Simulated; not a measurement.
Input file:

```
crystal:
  lattice:
    - [0.0, 3.4518730064, 3.4518730064]
    - [3.4518730064, 0.0, 3.4518730064]
    - [3.4518730064, 3.4518730064, 0.0]
  atoms:
    - { symbol: Na, position: [0.25, 0.25, 0.25] }
    - { symbol: Na, position: [0.75, 0.75, 0.75] }
    - { symbol: Te, position: [0.0, 0.0, 0.0] }
basis:
  ecutwfc: 420
kpoints:
  mp_grid: { grid: [6, 6, 6] }
hamiltonian:
  xc: pbe
scf:
  occupations: { method: gaussian, width: 0.02 }
output:
  forces: true
  stress: true
  eigenvalues: true
  write_density: true
  write_potential: true
  elf: true
  volumetric_format: npy
relax:
  adjacent_minimum: "off"
  f_tol: 0.01
  max_steps: 60
  cell: { stress_tol: 0.1 }
```

Run with:

```sh
dft run input.yaml --threads 1 --pin off --max-ram 1331MiB --backend cpu --events-out ev --progress --plain --runs-dir out
```

Below, planes, directions and counts refer to the conventional cell (a = 7.33 Å, b = 7.33 Å, c = 7.33 Å, α = 90.00°, β = 90.00°, γ = 90.00°).

The fields are those of the relaxed geometry.

Space group Fm-3m; a cell that goes back to a database of computed crystals (as listed there, or changed since), not necessarily the ambient phase.

These are results of DFT PBE, scalar-relativistic, plane waves, PAW, not measurements.

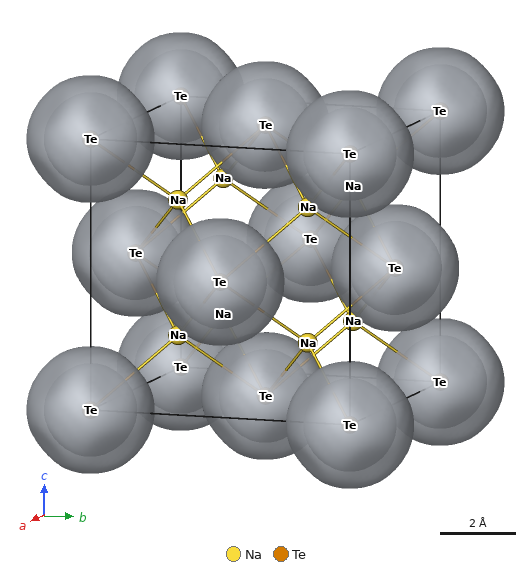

Na2Te. Isosurface of the electron localisation function at 0.7 (grey), seen slightly off an axis. Core shells and regions of very low density are left out. Sticks mark near contacts.

Q: Describe the localisation domains.

A: At this value the surface marks out four regions wrapped around Te (the valence shell of each), counted in one cell of 12 atoms. Regions shared between cells count once. Along the contacts the grid gives the following. Na–Te (3.17 Å): the ELF peaks at about 0.75 in the valence shell of Te, 1.4 Å from its nucleus, and is about 0.70 at the midpoint.

Q: Metal or insulator at this level of theory?

A: It is gapped, with a Kohn–Sham gap of 2.0 eV at the computed k-points (the band edges may lie off the mesh, which would make the gap smaller).

The PBE cell relaxation behind this (3 atoms in its input) needed 20 s of wall time on one thread of Arm Neoverse N1. The host was shared, and the program was a development build.
